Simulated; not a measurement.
A series of calculations on SnO

**1. Relaxation**

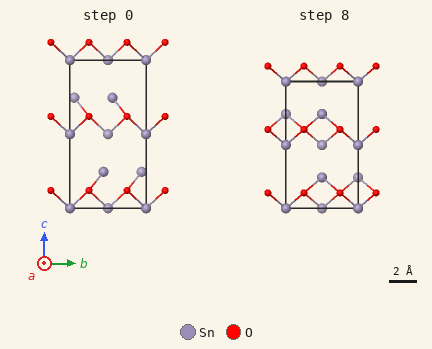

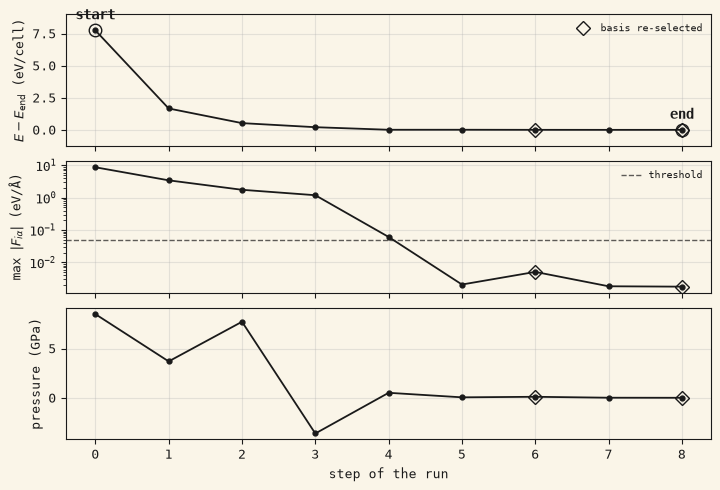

First and last geometry of a relaxation of solid SnO (set up in Cmc2_1) (coarse preliminary run), with the history of the run. A ball-and-stick model of the conventional cell (2 times the calculation's cell), seen along the a axis. Lengths and directions refer to the drawn axes.

Level of theory: DFT PBE+D3(BJ), scalar-relativistic, plane waves, PAW.

Input file:
```yaml
crystal:
  lattice:
    - [2.5, -2.86, 0.0]
    - [2.5, 2.86, 0.0]
    - [0.0, 0.0, 11.12]
  atoms:
    - { symbol: Sn, position: [0.0, 0.0, 0.0] }
    - { symbol: Sn, position: [0.0, 0.0, 0.5] }
    - { symbol: Sn, position: [0.559, 0.441, 0.254] }
    - { symbol: Sn, position: [0.441, 0.559, 0.754] }
    - { symbol: O, position: [0.93, 0.43, 0.38] }
    - { symbol: O, position: [0.07, 0.57, 0.88] }
    - { symbol: O, position: [0.57, 0.07, 0.38] }
    - { symbol: O, position: [0.43, 0.93, 0.88] }
basis:
  ecutwfc: 420
kpoints:
  mp_grid: { grid: [6, 6, 2] }
hamiltonian:
  xc: pbe
  dispersion: d3bj
scf:
  occupations: { method: gaussian, width: 0.1 }
output:
  forces: true
  stress: true
  eigenvalues: true
relax:
  adjacent_minimum: "off"
  f_tol: 0.05
  max_steps: 80
  cell: { stress_tol: 0.5 }
```

Command:
```bash
dft run input.yaml --threads 2 --pin off --max-ram 5120MiB --backend cpu --events-out ev --progress --plain --runs-dir out
```

**What do the curves and the structures tell?**

It converged. The largest moves relative to the cell, 0.38 Å, are those of O5, O6, O7 and O8. O8 goes along +a. By element the largest moves are O 0.38 Å, Sn 0.32 Å. Cell: a 5.000 → 5.418 Å (+8.4 %), b 5.720 → 5.419 Å (−5.3 %), c 11.120 → 9.509 Å (−14.5 %). Volume −12.2 %. Some distances before and after: O5–O7 1.800 → 2.709 Å, Sn3–O5 2.765 → 2.240 Å, Sn1–O6 2.527 → 2.241 Å, Sn3–O5 (another image) 1.992 → 2.241 Å. New near contacts form, among them: Sn3–O5 (2.77 → 2.24 Å), Sn3–O7 (2.77 → 2.24 Å), Sn4–O6 (2.77 → 2.24 Å), Sn4–O8 (2.77 → 2.24 Å). Bond angles that change, for instance: Sn1–O6–Sn4 127.7° → 105.6°, Sn1–O6–Sn1 108.3° → 117.5°, O5–Sn2–O5 108.3° → 117.5°. The space group (tolerance 0.01 Å) goes from Cmc2_1 (No. 36) to P4/nmm (No. 129). Over 6 accepted moves (8 points after the start) the energy falls by 7.749 eV per cell of the calculation. The largest force component goes from 8.7 to 0.0018 eV/Å. The pressure goes from 8.48 to 0.01 GPa. At 2 points the geometry stayed and the basis and grid were re-selected for the new cell (energy shift of 6.0 meV per cell of the calculation at most each time).

**2. Relaxation**

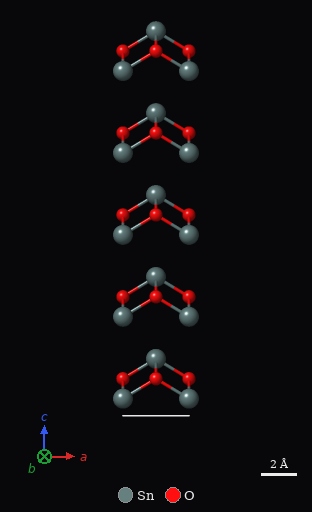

This is the input geometry for a relaxation of a slab of composition SnO (cut from the Cmce phase). A ball-and-stick model of the 1 × 2 repeat of the cell, outlined in the plane, without the vacuum, seen along the b axis.

Case: (0 0 1) slab, atoms relaxed. The slab is the (0 0 1) face of SnO.

All numbers below come from DFT PBE+D3(BJ), scalar-relativistic, plane waves, PAW.

The input:
```yaml
crystal:
  lattice:
    - [3.8360583204, 0.0, 0.0]
    - [-1.06613e-05, 3.8360583204, 0.0]
    - [0.0, 0.0, 36.3529200406]
  atoms:
    - { symbol: Sn, position: [0.9998905329, 0.9998905329, 0.2063107996] }
    - { symbol: O, position: [0.9998239589, 0.4998149234, 0.2381830175] }
    - { symbol: O, position: [0.4998149234, 0.9998239589, 0.2381830175] }
    - { symbol: Sn, position: [0.4998732403, 0.4998732403, 0.2700529955] }
    - { symbol: Sn, position: [0.0001094671, 0.0001094671, 0.3372198508] }
    - { symbol: O, position: [0.0001760411, 0.5001850766, 0.3690920687] }
    - { symbol: O, position: [0.5001850766, 0.0001760411, 0.3690920687] }
    - { symbol: Sn, position: [0.5001267597, 0.5001267597, 0.4009620468] }
    - { symbol: Sn, position: [0.9998905329, 0.9998905329, 0.468128902] }
    - { symbol: O, position: [0.9998239589, 0.4998149234, 0.50000112] }
    - { symbol: O, position: [0.4998149234, 0.9998239589, 0.50000112] }
    - { symbol: Sn, position: [0.4998732403, 0.4998732403, 0.531871098] }
    - { symbol: Sn, position: [0.0001094671, 0.0001094671, 0.5990379532] }
    - { symbol: O, position: [0.0001760411, 0.5001850766, 0.6309101712] }
    - { symbol: O, position: [0.5001850766, 0.0001760411, 0.6309101712] }
    - { symbol: Sn, position: [0.5001267597, 0.5001267597, 0.6627801492] }
    - { symbol: Sn, position: [0.9998905329, 0.9998905329, 0.7299470045] }
    - { symbol: O, position: [0.9998239589, 0.4998149234, 0.7618192224] }
    - { symbol: O, position: [0.4998149234, 0.9998239589, 0.7618192224] }
    - { symbol: Sn, position: [0.4998732403, 0.4998732403, 0.7936892004] }
basis:
  ecutwfc: 420
kpoints:
  mp_grid: { grid: [9, 9, 1] }
hamiltonian:
  xc: pbe
  dispersion: d3bj
scf:
  occupations: { method: gaussian, width: 0.1 }
output:
  forces: true
  eigenvalues: true
  write_density: true
  write_potential: true
  elf: true
  volumetric_format: npy
relax:
  adjacent_minimum: "off"
  f_tol: 0.02
  max_steps: 60
efield:
  axis: 3
  dipole_correction: true
  ramp_width: 0.04
```

Command:
```bash
dft run input.yaml --threads 2 --pin off --max-ram 5120MiB --backend cpu --events-out ev --progress --plain --runs-dir out
```

> Predict the outcome.

The largest moves relative to the structure's centre, 0.041 Å, are those of Sn1 and Sn20. Sn20 goes along the normal (+c). Largest moves by element: Sn 0.041 Å, O 0.031 Å. The cell doesn't change. Near-neighbour distances that change, for instance: O18–Sn20 2.241 → 2.246 Å. After 3 accepted moves (4 points after the start) the energy has fallen by 3.7 meV per cell of the calculation. The largest force component goes from 0.19 to 0.0091 eV/Å. 1 step only repeated the SCF at the same geometry.

**3. A change**

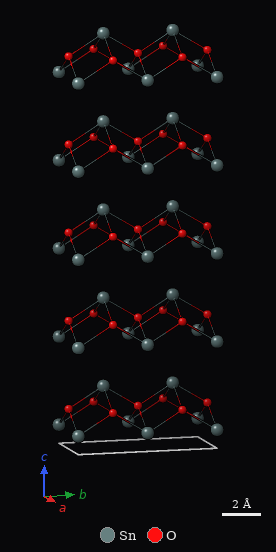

The starting point is a (0 0 1) slab of SnO as cut from the relaxed bulk. A ball-and-stick model of the 1 × 2 repeat of the cell, outlined in the plane, without the vacuum, seen slightly off an axis.

Method: DFT PBE+D3(BJ), scalar-relativistic, plane waves, PAW. (plane-wave cutoff 420 eV; occupations gaussian; smearing width 0.1 eV; no spin polarisation) The k-mesh is chosen for each cell (9×9×4, 9×9×1).

The variant: The atoms of the slab are relaxed at the bulk's in-plane cell.

The input:

The input is the one shown above.

Predict the response.

Answer. The surface energy (mean of the two faces) falls from 0.29 to 0.29 J/m². The top spacing, between the Sn and O2 planes, goes from 1.16 to 1.17 Å (+0.9 %), the bottom one (Sn to O2) from 1.16 to 1.17 Å (+0.9 %). The cell doesn't change. The largest moves relative to the structure's centre, 0.041 Å, are those of Sn1 and Sn20. Sn20 goes along the normal (+c). By element the largest moves are Sn 0.041 Å, O 0.031 Å. Near-neighbour distances before and after: O–Sn 2.241 → 2.241 to 2.246 Å.

Wall times with 20 atoms in the input, where recorded: PBE+D3(BJ) single point, 2.5 min; PBE+D3(BJ) relaxation, 12 min. They ran on 2 threads of Arm Neoverse V2. Each time covers all that its run computed. The hosts were shared with other jobs. The program was a development build.
